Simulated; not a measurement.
Run report: Au, geometry relaxation

System: Au (Cmcm, 2 atoms in the cell).
Method: DFT r2SCAN, scalar-relativistic, plane waves, PAW, no spin polarisation.

The structure derives from a Materials Project entry. It belongs to a series of runs on one base structure; here: volume × 0.91, shape and atoms relaxed.

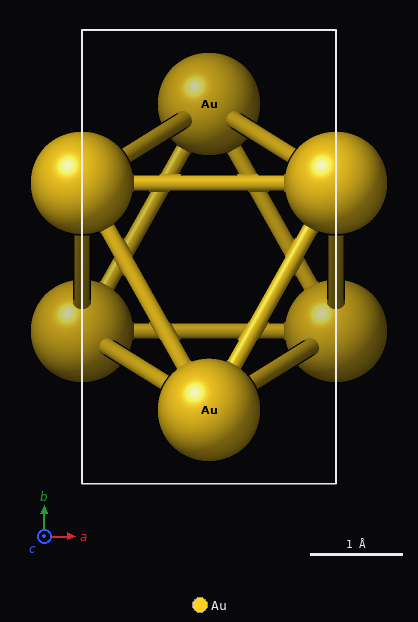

*The structure as given in the input (ball-and-stick view of the cell 2 times as large as that of the calculation, set on its symmetry axes, along the c axis).*

Near neighbours in the crystal (not all of them lie inside the picture): Au has 12 Au at 2.76 to 2.86 Å.

Summary

- outcome: converged
- space group (tolerance 0.01 Å): Cmcm (63)
- electrons treated: 38
- free energy: −26326.8345 eV
- Fermi energy: 22.268 eV
- gap on the k-point mesh: none (metallic)
- pressure: 18.65 GPa
- final volume: 32.01 Å³
- largest force (length of the vector) at the end: 0.002 eV/Å
- final cell: a = 2.828 Å, b = 2.828 Å, c = 4.688 Å, α = 90.00°, β = 90.00°, γ = 121.37°
- hardware: 1 thread of Intel Xeon (Sapphire Rapids), 176 GiB of memory available, shared host
- wall time: 81 s
- peak memory: 0.72 GiB

Notes

Spin–orbit coupling is left out, which matters for Au. The cell is under a pressure of 18.6 GPa at this level, so it is not at its volume of zero pressure.

The input
```yaml
crystal:
  lattice:
    - [1.3815889732, -2.4688760306, 0.0]
    - [1.3815889732, 2.4688760306, 0.0]
    - [0.0, 0.0, 4.6929314039]
  atoms:
    - { symbol: Au, position: [0.6630332042, 0.3369667958, 0.25] }
    - { symbol: Au, position: [0.3369667958, 0.6630332042, 0.75] }
basis:
  ecutwfc: 500
kpoints:
  mp_grid: { grid: [16, 16, 10] }
hamiltonian:
  xc: r2scan
scf:
  occupations: { method: gaussian, width: 0.1 }
output:
  forces: true
  stress: true
  eigenvalues: true
relax:
  adjacent_minimum: "off"
  f_tol: 0.01
  max_steps: 30
  cell: { stress_tol: 0.1, fix: [volume] }
```

Launch command:
```bash
dft run input.yaml --threads 1 --pin off --max-ram 2560MiB --backend cpu --events-out ev --progress --plain --runs-dir out
```

Log
```
Engine: dft, x86_64-unknown-linux-gnu
Pseudopotentials: kind: paw
Pseudopotential: Au, paw, valence charge 19, recommended cutoff 500 eV (meta_gga), Au.paw
Functional definition: r2SCAN
  parameter k0 = 0.174
  parameter k1 = 0.065
  parameter a1 = 4.9479
  exchange = r2scan_x(k0 = k0, k1 = k1, a1 = a1)
  correlation = r2scan_c
Crystal: 2 atoms, lattice volume = 32.015 Å³
Basis set: ecut = 500 eV, 785 PW (Γ), exchange–correlation on 96×96×144 points (64 copies of the dense FFT grid, shifted against one another)
Bands: 23, of which v1, the nominal top of the filled ones, is band 19 counted from 1 (18 counted from 0)
Symmetry: 8 space group operations
Space group: Cmcm (ITA 63), of the structure as read, at distance tolerance 3.2e-5 Å
k-points: 438 of 2560
Non-local potential: Au, projectors of the file, l = 0: 3, l = 1: 2, l = 2: 2, l = 3: 1
PAW form: soft (Blöchl's): semilocal exchange-correlation on the pseudo side does not see the compensation charge
PAW frozen core: Au, regenerated for the run's functional (the file was generated under x = pbe(κ = 0.804, μ = 0.2195149727645171), c = pbe(β = 0.06672455060314922))
PAW one-centre angular grid: Au, 590 points (default); XC on 160 Gauss nodes
Initial density: superposition of atomic densities (neutral atoms: chi_scale 0, normalization atom), corrected by the library's trained network
Initial wavefunctions: pseudopotential atomic-orbital guess
Functional: x = r2scan, c = r2scan; τ floored in thin density (d = 2e-4 eV/Å³)
SCF iter   1: F=—  HF=-26326.844109 eV  |F-HF|=—  |Δ(HF+E_count)|=         —  Δρ=1.43e-2  dr2=6.22e-2  dr2_τ=8.05e-3  ethr=1.77e-3  ⟨swp⟩=4.7  Hψ=38094  notcnv=0
preconditioner: auto → Kerker (q_TF=auto, 2.807 Å⁻¹)  [metal: Δε(μ)=0.040 eV  Ē_g=12.312 eV  σ=0.100 eV  W_gap=0.22  n_scr=10 (ndim 8)  ℏωp=30.8 eV  f_vac=0.000  D(μ)=0.52/eV (n_scr^D=2)]
SCF iter   2: F=—  HF=-26326.833903 eV  |F-HF|=—  |Δ(HF+E_count)|=   1.02e-2  Δρ=6.27e-3  dr2=1.11e-2  dr2_τ=1.74e-3  ethr=1.64e-4  ⟨swp⟩=2.3  Hψ=17847  notcnv=0  defer=12
SCF iter   3: F=—  HF=-26326.834027 eV  |F-HF|=—  |Δ(HF+E_count)|=   1.24e-4  Δρ=1.96e-3  dr2=8.93e-4  dr2_τ=5.18e-5  ethr=2.92e-5  ⟨swp⟩=2.0  Hψ=14052  notcnv=0  defer=12
SCF iter   4: F=—  HF=-26326.834368 eV  |F-HF|=—  |Δ(HF+E_count)|=   3.41e-4  Δρ=5.16e-4  dr2=5.33e-5  dr2_τ=4.20e-6  ethr=2.35e-6  ⟨swp⟩=2.0  Hψ=18315  notcnv=0  defer=12
SCF iter   5: F=—  HF=-26326.834402 eV  |F-HF|=—  |Δ(HF+E_count)|=   3.35e-5  Δρ=1.67e-4  dr2=9.60e-6  dr2_τ=5.91e-7  ethr=1.40e-7  ⟨swp⟩=3.0  Hψ=18568  notcnv=0  defer=12
SCF iter   6: F=—  HF=-26326.834402 eV  |F-HF|=—  |Δ(HF+E_count)|=   4.30e-7  Δρ=2.73e-5  dr2=2.16e-7  dr2_τ=1.29e-8  ethr=2.53e-8  ⟨swp⟩=2.0  Hψ=14784  notcnv=0  defer=12
SCF iter   7: F=-26326.834402 eV  HF=-26326.834402 eV  |F-HF|=1.03e-8  |Δ(HF+E_count)|=   2.11e-7  Δρ=9.97e-6  dr2=3.02e-8  dr2_τ=3.40e-9  ethr=2.63e-10  ⟨swp⟩=5.7  Hψ=41570  notcnv=0
SCF 1 converged in 7 iterations: F = -26326.834402 eV  dr2 = 3.02e-8
  greatest PAW one-centre occupation: 1.003 electrons in one spin orbital (limit 2), on the Au atom at site 1 (counted from 0), in its partial waves of l = 0
relax step   1: F+E_penalty+E_count = -26326.83440246 eV  Δ(F+E_penalty+E_count) = +0.000e0 eV  max|allowed force component| = 2.736e-3 eV/Å  Δτ_max = 0.0000 Å  P = +18.688 GPa  Ω = 32.015 Å³  fix = [volume]  reactions: volume +18.688 GPa  (7 SCF iters, dr2 threshold 1.00e-7 eV, accepted)
Initial density: handed on by an earlier stage of this run
Initial wavefunctions: those handed on with the density
iter 1 solved again at ethr=4.06e-8 eV; its pass at ethr=3.10e-3 eV (dr2=1.54e-5 eV) is discarded
SCF iter   1: F=—  HF=-26326.834007 eV  |F-HF|=—  |Δ(HF+E_count)|=         —  Δρ=2.46e-4  dr2=7.28e-6  dr2_τ=5.61e-4  ethr=4.06e-8  ⟨swp⟩=3.0  Hψ=53412  notcnv=0
preconditioner: auto → Kerker (q_TF=auto, 2.807 Å⁻¹)  [metal: Δε(μ)=0.015 eV  Ē_g=12.236 eV  σ=0.100 eV  W_gap=0.09  n_scr=10 (ndim 8)  ℏωp=30.8 eV  f_vac=0.000  D(μ)=0.55/eV (n_scr^D=2)]
SCF iter   2: F=—  HF=-26326.834507 eV  |F-HF|=—  |Δ(HF+E_count)|=   5.00e-4  Δρ=1.35e-4  dr2=2.28e-6  dr2_τ=2.18e-7  ethr=1.91e-8  ⟨swp⟩=2.3  Hψ=18627  notcnv=0
SCF iter   3: F=—  HF=-26326.834508 eV  |F-HF|=—  |Δ(HF+E_count)|=   4.47e-7  Δρ=8.07e-5  dr2=8.88e-7  dr2_τ=8.76e-8  ethr=6.00e-9  ⟨swp⟩=1.4  Hψ=10482  notcnv=0
SCF iter   4: F=-26326.834508 eV  HF=-26326.834508 eV  |F-HF|=8.32e-9  |Δ(HF+E_count)|=   2.57e-7  Δρ=8.69e-6  dr2=1.66e-8  dr2_τ=1.07e-9  ethr=5.26e-10  ⟨swp⟩=2.8  Hψ=37052  notcnv=0
SCF 2 converged in 4 iterations: F = -26326.834508 eV  dr2 = 1.66e-8
relax step   2: F+E_penalty+E_count = -26326.83450816 eV  Δ(F+E_penalty+E_count) = -1.057e-4 eV  max|allowed force component| = 1.708e-3 eV/Å  Δτ_max = 0.0002 Å  P = +18.647 GPa  Ω = 32.015 Å³  energy of the carried Pulay correction = +4.317e-7 eV  fix = [volume]  reactions: volume +18.647 GPa  (4 SCF iters, dr2 threshold 2.00e-7 eV, accepted)
Initial wavefunctions: pseudopotential atomic-orbital guess (no wavefunctions were taken with the density)
iter 1 solved again at ethr=3.14e-9 eV; its pass at ethr=3.10e-3 eV (dr2=1.19e-6 eV) is discarded
SCF iter   1: F=—  HF=-26326.834265 eV  |F-HF|=—  |Δ(HF+E_count)|=         —  Δρ=4.08e-4  dr2=9.97e-7  dr2_τ=1.66e-8  ethr=3.14e-9  ⟨swp⟩=4.1  Hψ=72358  notcnv=0
preconditioner: auto → Kerker (q_TF=auto, 2.807 Å⁻¹)  [metal: Δε(μ)=0.018 eV  Ē_g=12.236 eV  σ=0.100 eV  W_gap=0.10  n_scr=10 (ndim 8)  ℏωp=30.8 eV  f_vac=0.000  D(μ)=0.56/eV (n_scr^D=2)]
SCF iter   2: F=—  HF=-26326.834434 eV  |F-HF|=—  |Δ(HF+E_count)|=   1.69e-4  Δρ=2.07e-4  dr2=2.48e-7  dr2_τ=6.36e-6  ethr=2.62e-9  ⟨swp⟩=2.0  Hψ=14328  notcnv=0
SCF iter   3: F=—  HF=-26326.834509 eV  |F-HF|=—  |Δ(HF+E_count)|=   7.50e-5  Δρ=8.34e-6  dr2=3.38e-9  dr2_τ=8.77e-9  ethr=6.51e-10  ⟨swp⟩=2.0  Hψ=15105  notcnv=0
SCF iter   4: F=—  HF=-26326.834509 eV  |F-HF|=—  |Δ(HF+E_count)|=   1.06e-7  Δρ=2.11e-6  dr2=9.76e-10  dr2_τ=9.30e-11  ethr=8.91e-12  ⟨swp⟩=2.0  Hψ=17024  notcnv=0
SCF iter   5: F=-26326.834509 eV  HF=-26326.834509 eV  |F-HF|=7.28e-11  |Δ(HF+E_count)|=   1.47e-9  Δρ=3.94e-7  dr2=3.45e-11  dr2_τ=5.82e-12  ethr=1.00e-12  ⟨swp⟩=3.0  Hψ=42310  notcnv=0
SCF 3 converged in 5 iterations: F = -26326.834509 eV  dr2 = 3.45e-11
relax step   3: F+E_penalty+E_count = -26326.83450915 eV  Δ(F+E_penalty+E_count) = -9.911e-7 eV  max|allowed force component| = 1.723e-3 eV/Å  Δτ_max = 0.0000 Å  P = +18.648 GPa  Ω = 32.015 Å³  fix = [volume]  reactions: volume +18.648 GPa  stress off target by 5.76e-2 GPa on what of the cell is left free  SCF on the basis re-selected at this cell (its energy is not comparable with the rows above)  (5 SCF iters)
```

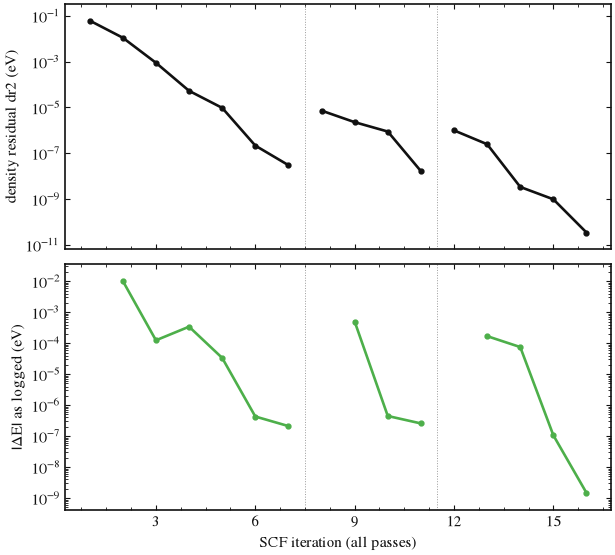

*Convergence of the self-consistent field: density residual dr2 and size of the energy change against the SCF iteration. The dotted lines part the SCF passes of the relaxation: geometry steps, rejected trials and re-solves on a re-selected basis.*

The passes take 7, 4 and 5 iterations.

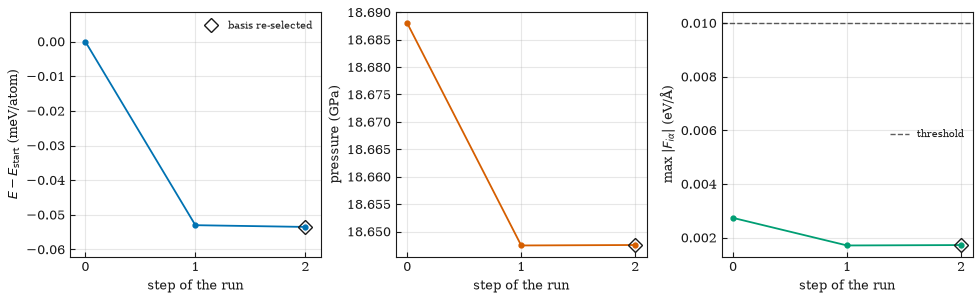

*Progress of the relaxation, step by step (the first geometry is step 0 here and step 1 in the log).*

The energy falls by 0.1 meV per atom in 1 geometry step. Largest force component: 0.0027 eV/Å at the start, 0.0017 eV/Å at the end. The pressure goes from 18.69 to 18.65 GPa. The atoms keep their places relative to the cell (all moves are under 0.005 Å). Among the contacts that change: Au1–Au1 2.763 → 2.769 Å. The space group stays Cmcm (No. 63). A last SCF at the same geometry on a re-selected plane-wave basis shifts the energy by next to nothing (0.0 meV per atom). (Atoms are counted from 1 in the order of the input.)

```
basis re-selected at this cell: Δ(F+E_penalty+E_count) = -9.911e-7 eV, ΔP = +0.000 GPa vs the last step (what re-selecting the basis moved, of the pressure what is left beyond the Pulay correction that the steps carried, after the strain that the cell walked since its last selection, with what the two solves' SCF thresholds leave and, on support functions, any second-order correction that the steps lacked; it is no measure of the basis error at this ecutwfc). This SCF's stress stands 5.76e-2 GPa from its target on what of the cell is left free (relax.cell.stress_tol is 1.00e-1 GPa) and its largest allowed force component is 1.72e-3 eV/Å (relax.f_tol is 1.00e-2 eV/Å): within both
SCF converged after 5 iterations
Free energy (F): -26326.834509 eV
Harris-Foulkes:  -26326.834509 eV  (|F-HF|=7.28e-11)
Internal energy: -26326.831723 eV  (E = F + TS)
E sigma→0 (E₀):  -26326.833116 eV
Entropy (-TS):   -0.002786 eV (-1.393 meV/atom)
Fermi energy:    22.267803 eV
--- Per-component energies (eV) ---
  E_band       = -395.394956
  E_kinetic    = 1214.902003
  E_local      = -3234.395382  (includes V_loc(G=0)·N_el)
  E_nonlocal   = 151.550361
  E_hartree    = 1398.715184
  E_xc         = -438.077402
  E_vxc        = -616.230816  (∫ρ·V_xc dr)
  E_paw        = -19462.560545  (= ΣΔE_a)
  E_vpaw       = -750.596474  (= ΣTr[D̂ρ^β])
  E_aug_tail   = 0.001493  (compensation charges beyond the density's cutoff)
  E_vtau       = 41.943431  (kinetic-family band-sum trace: ∫τ·v_τ [+ j·A + Jᵃ·Aᵃ] dr)
  E_ewald      = -5956.614788
  E_core_change = -0.352647  (= ΣΔE_core)
  E_smearing   = -0.002786  (= −TS)
  E_closure    = 0.000000  (closes the sum)
  Σ components = -26326.834509   (vs F -26326.834509, Δ=0.00e0)
--- Forces (eV/Å), atoms counted from 1 ---
  atom   1  Au     0.00000000    -0.00172254     0.00000000
  atom   2  Au     0.00000000     0.00172254    -0.00000000
  max |Σ_I F_I| component: 0.00e0 eV/Å
--- Stress (GPa, compression-positive) ---
       18.624991       0.000000      -0.000000
        0.000000      18.612480       0.000000
       -0.000000       0.000000      18.705165
  P = ⅓ Tr σ = 18.6475 GPa (186.475 kbar)
--- Band table (eV; the first three rows and the last of 438) ---
  k-point 0: bands = ["-85.6131", "-85.5970", "-36.6307", "-36.3930", "-36.3897", "-36.3567", "-36.3503", "-36.3467", "11.4822", "13.9785", "16.7577", "16.8389", "17.2774", "17.2834", "17.6022", "18.0604", "18.2840", "19.7502", "19.8144", "21.0104", "25.4745", "37.4059", "38.7537"]
  k-point 1: bands = ["-85.6127", "-85.5974", "-36.6239", "-36.3921", "-36.3887", "-36.3576", "-36.3572", "-36.3478", "11.5749", "13.9812", "16.7350", "16.8187", "17.2465", "17.2522", "17.5711", "18.1352", "18.3624", "19.7434", "19.7946", "20.4193", "26.2294", "37.1866", "38.9915"]
  k-point 2: bands = ["-85.6116", "-85.5985", "-36.6043", "-36.3895", "-36.3856", "-36.3775", "-36.3602", "-36.3509", "11.8458", "13.9751", "16.6771", "16.7798", "17.1630", "17.1908", "17.4884", "18.3328", "18.5604", "19.2694", "19.7139", "19.7297", "27.8781", "36.8135", "39.0622"]
  k-point 437: bands = ["-85.5929", "-85.5929", "-36.6347", "-36.6347", "-36.4298", "-36.4298", "-36.4294", "-36.4294", "14.3199", "14.3199", "15.4944", "15.4944", "18.4334", "18.4334", "19.6078", "19.6078", "20.2231", "20.2231", "22.4797", "22.4797", "26.6029", "26.6029", "36.2155"]
--- Relaxed structure (2 steps of the walk, 2 accepted, 1 SCFs on fresh bases) ---
  F+E_penalty+E_count = -26326.83450915 eV   max|allowed force component| = 1.723e-3 eV/Å   (the final SCF, on the basis selected at the relaxed cell)
  cell:  # Å, volume = 32.0149 Å³
    - [1.3846689879233829, -2.465876960478742, 6.146967668465348e-34]
    - [1.3846689879233829, 2.465876960478742, -5.8327240281180375e-34]
    - [5.337057101889123e-35, -1.1385721817363461e-33, 4.688187574413476]
  atoms:
    - { symbol: Au, position: [0.6630014287847869, 0.33699857121521337, 0.25] }
    - { symbol: Au, position: [0.33699857121521337, 0.6630014287847869, 0.75] }
```

Trajectory as extended XYZ (Å, eV, eV/Å), 3 frames, from step=1 to step=3
```
2
Lattice="1.3816 -2.4689 0.0000 1.3816 2.4689 0.0000 0.0000 0.0000 4.6929" Properties=species:S:1:pos:R:3:forces:R:3 step=1 energy=-26326.83440 pressure_GPa=18.69
Au    1.3816   -0.8050    1.1732    0.0000   0.0027   0.0000
Au    1.3816    0.8050    3.5197    0.0000  -0.0027   0.0000
2
Lattice="1.3847 -2.4659 0.0000 1.3847 2.4659 0.0000 0.0000 0.0000 4.6882" Properties=species:S:1:pos:R:3:forces:R:3 step=2 energy=-26326.83451 pressure_GPa=18.65
Au    1.3847   -0.8039    1.1720    0.0000  -0.0017   0.0000
Au    1.3847    0.8039    3.5161    0.0000   0.0017   0.0000
2
Lattice="1.3847 -2.4659 0.0000 1.3847 2.4659 0.0000 0.0000 0.0000 4.6882" Properties=species:S:1:pos:R:3:forces:R:3 step=3 energy=-26326.83451 pressure_GPa=18.65
Au    1.3847   -0.8039    1.1720    0.0000  -0.0017   0.0000
Au    1.3847    0.8039    3.5161    0.0000   0.0017   0.0000
```

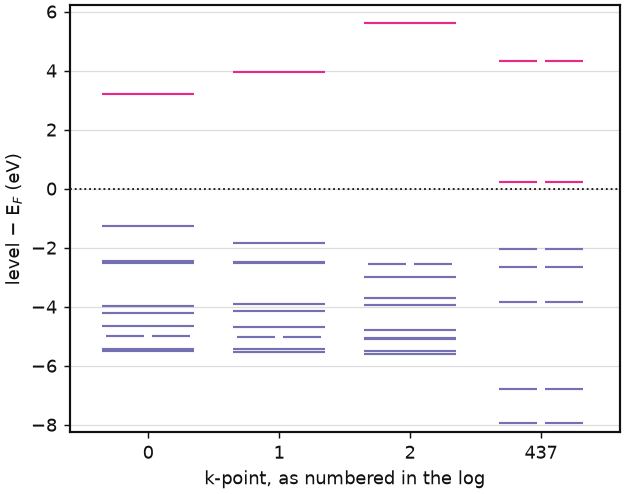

*Kohn–Sham levels near the Fermi level (dotted) at the few k-points that the log prints; levels within 0.02 eV of each other stand side by side.*

The system is metallic on the full mesh.
